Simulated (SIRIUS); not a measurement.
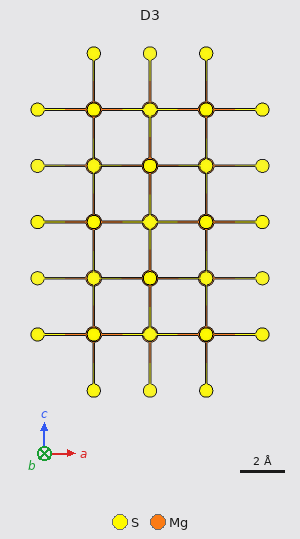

A crystal of MgS (set up in Fm-3m), relaxed (cell and atoms) with several dispersion corrections. The picture shows the result with D3. A ball-and-stick model of the conventional cell (4 times the calculation's cell), repeated 1 × 1 × 2 with one cell outlined, seen along the b axis. Lengths and directions refer to the drawn axes.

Computed with SIRIUS 7.12.0: PBE, dojo-sr-pbe-0.4.1-standard. Set-up: plane-wave cutoff 1152 eV; k-point mesh 5 × 5 × 5; occupations fermi-dirac; smearing width 0.05 eV; optimiser BFGS; no spin polarisation.

```csv
dispersion correction,volume (Å³/atom),a (Å)
none,?,?
D3,17.602,5.203
D3(BJ),17.152,5.158
D4,17.318,5.174
```

Fill in the missing row.

Answer. With none the volume is the largest of the series, above D3 (17.602). The calculation gives 17.910 Å³/atom (a = 5.233 Å). In order of volume: D3(BJ) < D4 < D3 < none; the spread is 4.4 %.

Wall times with 2 atoms in the input: PBE+D3 cell relaxation, 24 s; PBE+D3(BJ) cell relaxation, 38 s; PBE cell relaxation, 40 s; PBE+D4 cell relaxation, 44 s. They ran on one thread of AMD EPYC 7R43 (Zen 3). Each time covers all that its run computed. The hosts were shared, so the times are rough.
